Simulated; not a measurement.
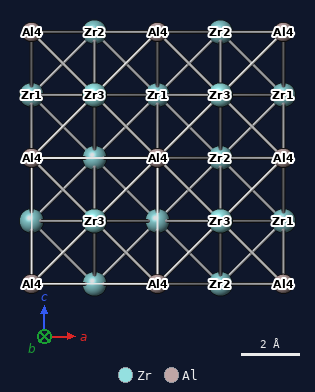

Starting structure of crystalline Zr$_{3}$Al (set up in Pm-3m). A ball-and-stick model of the cell of the calculation, repeated 2 × 1 × 2 with one cell outlined, seen along the b axis.

Computed with an electronic-structure code, DFT PBE+D3(BJ), scalar-relativistic, plane waves, PAW.

The input:
```yaml
crystal:
  lattice:
    - [4.37674332, 0.0, 0.0]
    - [0.0, 4.37674332, 0.0]
    - [0.0, 0.0, 4.37674332]
  atoms:
    - { symbol: Zr, position: [0.0, 0.5, 0.5] }
    - { symbol: Zr, position: [0.5, 0.5, 0.0] }
    - { symbol: Zr, position: [0.5, 0.0, 0.5] }
    - { symbol: Al, position: [0.0, 0.0, 0.0] }
basis:
  ecutwfc: 420
kpoints:
  mp_grid: { grid: [10, 10, 10] }
hamiltonian:
  xc: pbe
  dispersion: d3bj
scf:
  occupations: { method: gaussian, width: 0.1 }
output:
  forces: true
  stress: true
  eigenvalues: true
  write_density: true
  write_potential: true
  elf: true
  volumetric_format: npy
relax:
  adjacent_minimum: "off"
  f_tol: 0.01
  max_steps: 80
  cell: { stress_tol: 0.05 }
```

Run as
```bash
dft run input.yaml --threads 1 --pin off --max-ram 2048MiB --backend cpu --events-out ev --progress --plain --runs-dir out
```

Where does the relaxation end?

Answer. The atoms keep their places relative to the cell (all moves are under 0.005 Å). The drawn cell changes as follows: a = b = c 4.377 → 4.322 Å (−1.2 %); the volume changes by −3.7 %. Near-neighbour distances that change, for instance: Zr1–Zr2 3.095 → 3.056 Å, Zr1–Al4 3.095 → 3.056 Å. The space group stays Pm-3m (No. 221). Over 2 accepted moves (4 points after the start) the energy falls by 37.2 meV per cell of the calculation. All forces vanish by symmetry, so only the cell relaxes. Pressure: −3.74 GPa at the start and 0.01 GPa at the end. The line search rejected the trial step at point 1 of the run, counted from 0. At 1 point the geometry stayed and the basis and grid were re-selected for the new cell (energy shift of 0.4 meV per cell of the calculation at most each time).

History of the run:

```json
{"step": "0", "E − E(0), meV/atom": "0.00", "pressure, GPa": "-3.74", "volume, Å³/atom": "20.960", "note": ""}
{"step": "1", "E − E(0), meV/atom": "9.02", "pressure, GPa": "6.08", "volume, Å³/atom": "19.168", "note": "rejected"}
{"step": "2", "E − E(0), meV/atom": "-9.35", "pressure, GPa": "-0.27", "volume, Å³/atom": "20.240", "note": ""}
{"step": "3", "E − E(0), meV/atom": "-9.40", "pressure, GPa": "0.01", "volume, Å³/atom": "20.185", "note": ""}
{"step": "4", "E − E(0), meV/atom": "-9.29", "pressure, GPa": "0.01", "volume, Å³/atom": "20.185", "note": "same geometry, new basis"}
```

After the run, drawn alike:

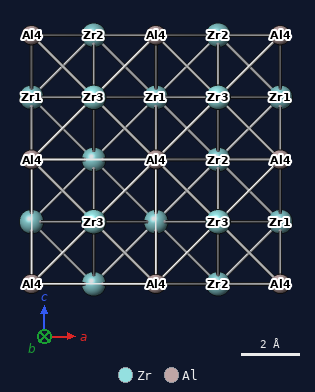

The PBE+D3(BJ) cell relaxation behind this (4 atoms in its input) took 26 s (wall time) on one thread of Arm Neoverse V2, with a peak memory of 0.4 GiB. The host was shared with other jobs. The program was a development build.
